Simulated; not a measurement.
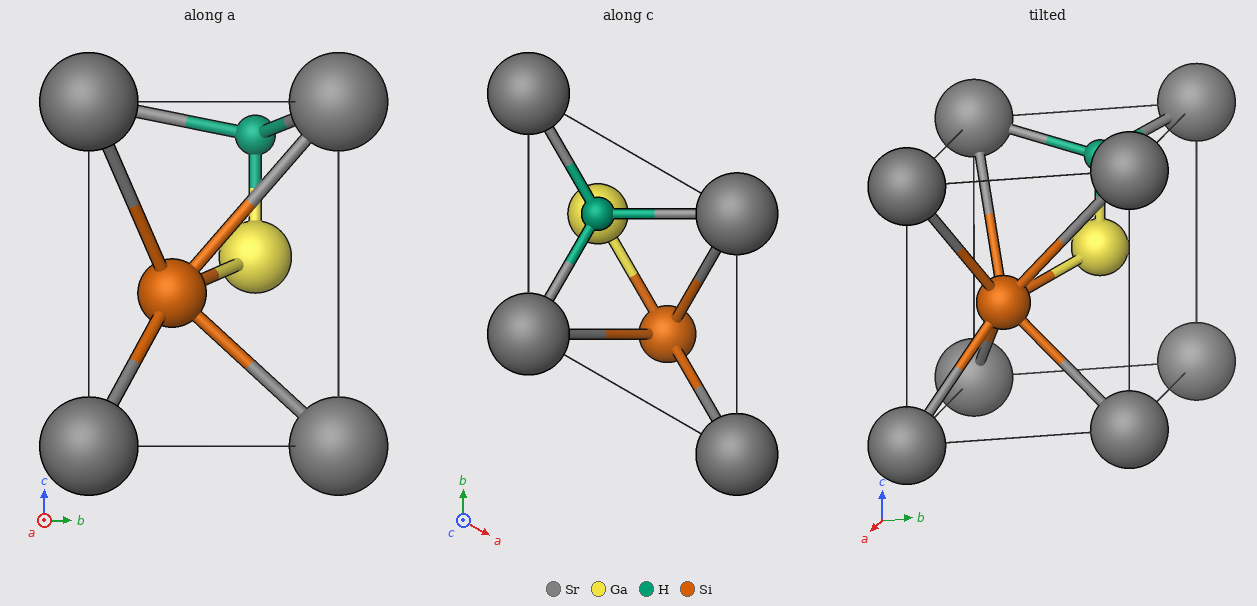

Drawn in the ball-and-stick manner and seen along the a axis, along the c axis and slightly off an axis. The lines enclose the conventional unit cell; boundary atoms appear with their images. Cell: a = 4.202 Å, b = 4.202 Å, c = 5.020 Å, α = 90.00°, β = 90.00°, γ = 120.00°.

Notes on the structure:

- It has the composition SrGaSiH.
- It is primitive hexagonal, space group P3m1 (No. 156).
- Cell content 1 Sr, 1 Ga, 1 Si, 1 H; Z = 1.
- Each Ga atom is coordinated by three Si and one H in a distorted tetrahedral arrangement (about 2.5 Å to Si, 1.8 Å to H). The coordination shell of H holds three Sr and one Ga in a distorted tetrahedral arrangement (about 2.5 Å to Sr, 1.8 Å to Ga). Around each Si lie six Sr and three Ga (about 3.3 to 3.7 Å to Sr, 2.5 Å to Ga).
- With all bonds counted the structure is a three-dimensional framework. Leaving out the bonds to Sr, what remains is GaSiH layers parallel to (001).

The geometry is that of a structure as deposited in the Crystallography Open Database, scaled to 101.0 % of the listed volume, without relaxation. It went into a calculation with the program.

The run behind this (4 atoms in its input) took 52 s (wall time) on one thread (processor not recorded). The program was a development build.
